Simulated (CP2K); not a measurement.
## A series of single points on Ge

System: Ge (Cmmm, 1 atom in the cell).
Method: Kohn-Sham DFT of a periodic cell, PBE, GTH-PBE with UZH-TZVP basis, no spin polarisation (CP2K 2026.2).

The 6 runs differ only in the geometry, by an even scaling of the cell at fixed fractional positions. The structure derives from a Materials Project entry.

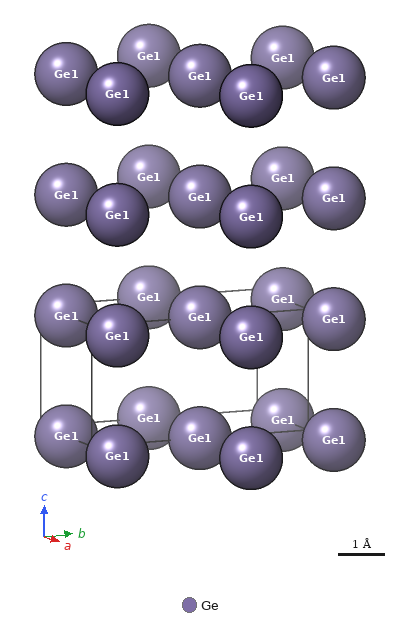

Figure 1. The structure of run 4 (spheres-only view of the cell 2 times as large as that of the calculation, set on its symmetry axes, repeated 2 × 1 × 3, seen slightly off an axis; atoms are numbered from 1 in the order of the input).

**Input of run 4**
```
&GLOBAL
  PROJECT ge_eos
  RUN_TYPE ENERGY_FORCE
  PRINT_LEVEL LOW
&END GLOBAL
&FORCE_EVAL
  METHOD QS
  STRESS_TENSOR ANALYTICAL
  &DFT
    BASIS_SET_FILE_NAME BASIS_MOLOPT_UZH
    POTENTIAL_FILE_NAME POTENTIAL_UZH
    WFN_RESTART_FILE_NAME previous-RESTART.kp
    &MGRID
      CUTOFF 450
      REL_CUTOFF 60
      NGRIDS 4
    &END MGRID
    &QS
      METHOD GPW
      EPS_DEFAULT 1.0E-10
    &END QS
    &KPOINTS
      SCHEME MONKHORST-PACK 11 11 10
      GAMMA_CENTERED T
      SYMMETRY T
      SYMMETRY_BACKEND SPGLIB
    &END KPOINTS
    &SCF
      SCF_GUESS RESTART
      EPS_SCF 1.0E-6
      MAX_SCF 100
      ADDED_MOS 8
      CHOLESKY OFF
      EPS_EIGVAL 1.0E-7
      &DIAGONALIZATION ON
        ALGORITHM STANDARD
      &END DIAGONALIZATION
      &MIXING ON
        METHOD BROYDEN_MIXING
        ALPHA 0.4
        BETA 1.5
        NBUFFER 8
      &END MIXING
      &SMEAR ON
        METHOD FERMI_DIRAC
        ELECTRONIC_TEMPERATURE 580.23
      &END SMEAR
    &END SCF
    &XC
      &XC_FUNCTIONAL
        &GGA_X_PBE
        &END GGA_X_PBE
        &GGA_C_PBE
        &END GGA_C_PBE
      &END XC_FUNCTIONAL
    &END XC
    &PRINT
      &KPOINTS ON
      &END KPOINTS
      &MULLIKEN ON
      &END MULLIKEN
      &MO ON
        ENERGIES T
        OCCUPATION_NUMBERS T
        &EACH
          QS_SCF 0
        &END EACH
        ADD_LAST NUMERIC
      &END MO
    &END PRINT
  &END DFT
  &SUBSYS
    &CELL
      A 2.9716192547 0.0000000000 0.0000000000
      B -1.6403811863 2.4778358618 0.0000000000
      C 0.0000000000 0.0000000000 2.7161006002
      PERIODIC XYZ
    &END CELL
    &COORD
      SCALED
      Ge  0.5000000000 0.5000000000 0.0000000000
    &END COORD
    &KIND Ge
      BASIS_SET TZVP-MOLOPT-PBE-GTH-q4
      POTENTIAL GTH-PBE-q4
    &END KIND
    &PRINT
      &ATOMIC_COORDINATES ON
      &END ATOMIC_COORDINATES
      &CELL ON
      &END CELL
    &END PRINT
  &END SUBSYS
  &PRINT
    &FORCES ON
    &END FORCES
    &STRESS_TENSOR ON
    &END STRESS_TENSOR
  &END PRINT
&END FORCE_EVAL
```

Command:
```bash
OMP_NUM_THREADS=1 cp2k.psmp -i ge_eos.inp -o ge_eos.out
```

Lattice vectors (Å) and fractional positions of run 4:
```
   2.971619    0.000000    0.000000
  -1.640381    2.477836    0.000000
   0.000000    0.000000    2.716101
Ge  0.500000  0.500000  0.000000
```

Run 3 differs from it as follows:
```diff
-      A 2.9716192547 0.0000000000 0.0000000000
-      B -1.6403811863 2.4778358618 0.0000000000
-      C 0.0000000000 0.0000000000 2.7161006002
+      A 2.9322554243 0.0000000000 0.0000000000
+      B -1.6186517247 2.4450129790 0.0000000000
+      C 0.0000000000 0.0000000000 2.6801215215
```

**Results, with one run withheld**

```csv
run,volume per atom (Å³),"free energy per atom, from the lowest run given (meV)",pressure (GPa)
1,18.431,17.86,5.08
2,18.823,7.64,3.30
3,19.215,?,?
4,19.999,0.00,−0.99
5,20.391,3.85,−2.14
6,20.783,10.37,−3.16
```

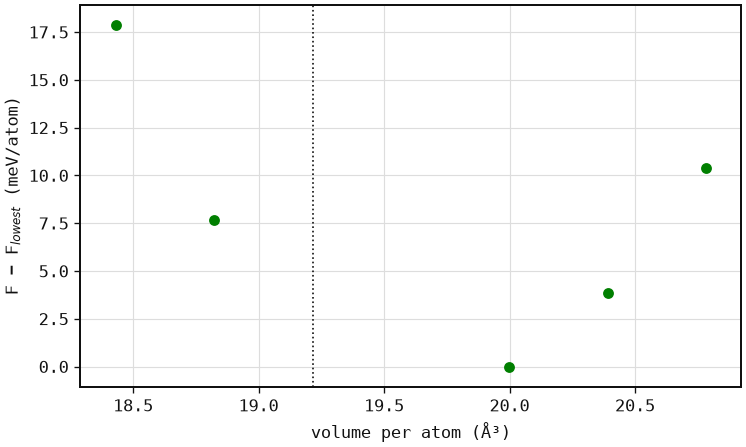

Figure 2. Free energy per atom of the runs given; the dotted line marks run 3.

What should run 3 give?

A cubic polynomial in V^(−2/3) (the Birch–Murnaghan form), fitted to the 5 runs given, misses them by under 0.01 meV per atom. With x = V^(−2/3) − 0.13733 Å⁻², it reads F = −0.94504 + 192.42 x + 4.8761e+05 x² + 7.8645e+05 x³ (meV per atom). At run 3 it gives 1.53 meV per atom, and the run itself gives 1.54. The slope of the fit gives a pressure −dF/dV of 1.72 GPa there, and the run prints 1.72 GPa. The fit has its minimum at 19.692 Å³ per atom, where V d²F/dV² gives 66.3 GPa. Cell shape and fractional positions are held, so this is the stiffness under even scaling; the relaxed bulk modulus wasn't computed.

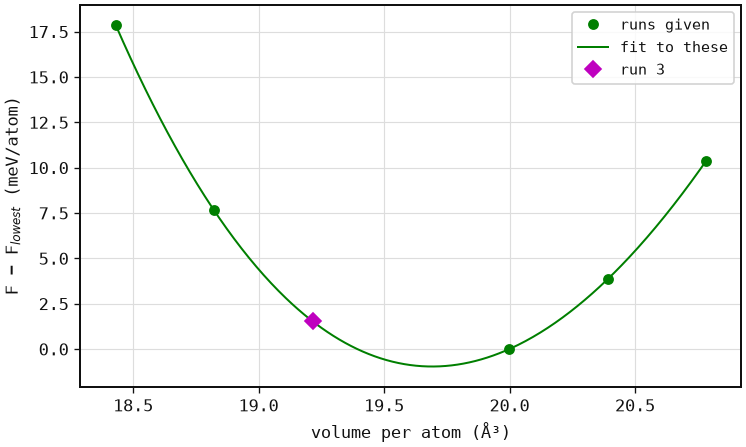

Figure 3. The fit and the withheld run.

**Some lines of the output (run 3)**
```
[...]
  Total energy (extrapolated to T->0):                         -3.92226001314216
 MO| E(Fermi):            0.217878 a.u.          5.928757 eV
 MO| Band gap:            0.078448 a.u.          2.134681 eV
 MO| Band gap:            0.210065 a.u.          5.716153 eV
 MO| Band gap:            0.323317 a.u.          8.797892 eV
 MO| Band gap:            0.329615 a.u.          8.969290 eV
 MO| Band gap:            0.330031 a.u.          8.980613 eV
 MO| Band gap:            0.004825 a.u.          0.131285 eV
 MO| Band gap:            0.056128 a.u.          1.527326 eV
 MO| Band gap:            0.174354 a.u.          4.744405 eV
 MO| Band gap:            0.194715 a.u.          5.298459 eV
 MO| Band gap:            0.195891 a.u.          5.330470 eV
 MO| Band gap:            0.196134 a.u.          5.337082 eV
 MO| Band gap:            0.021821 a.u.          0.593784 eV
```

Time and hardware: 6 timed runs behind this (PBE single point) took 14 to 19 s of wall time each (median 18 s), on one thread of Intel Xeon Platinum 8488C (Sapphire Rapids). The hosts were shared, so the times are rough.
